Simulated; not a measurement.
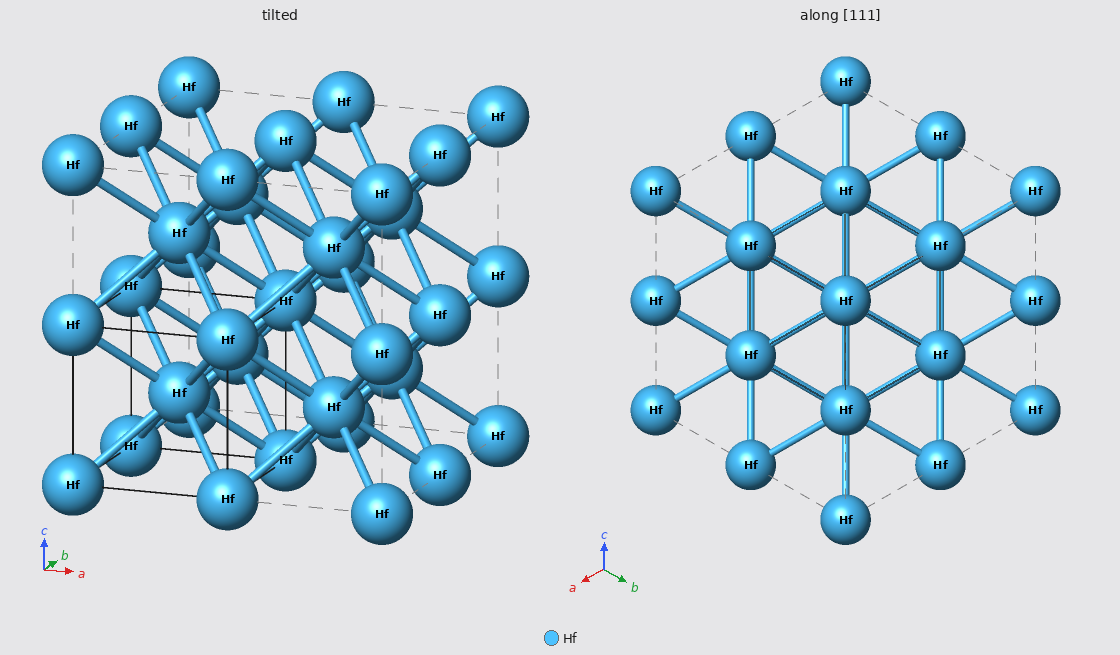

This ball-and-stick model is shown slightly off an axis and along [111]. A 2×2×2 array of cells is drawn; the conventional unit cell has the solid edges. Cell: a = 3.586 Å, b = 3.586 Å, c = 3.586 Å, α = 90.00°, β = 90.00°, γ = 90.00°.

In words:

The element is hafnium. The atoms follow space group Im-3m (No. 229); the Bravais lattice is body-centred cubic. In terms of structure types, this is body-centred cubic (W type). The cell holds two atoms. About every Hf there are eight Hf in a cubic arrangement at about 3.1 Å. Some metal-metal contacts may not be counted. The bonds build a three-dimensional framework.

Its origin is a structure as deposited in the Crystallography Open Database. The cell was then strained or its atoms displaced on purpose. It was run through an electronic-structure code as a DFT input.

At this level of theory the cell isn't at rest (stretched, at -7 GPa), so its distances can differ from those at equilibrium, the more so the softer the solid.

Cost: the run behind this took 12 s on one thread of Arm Neoverse V2, with a peak memory of 0.48 GiB. The command was `dft run input.yaml --threads 1 --pin off --max-ram 3072MiB --backend cpu --events-out ev --progress --plain --runs-dir out`. The host was shared, so the time is rough. The program was a development build.
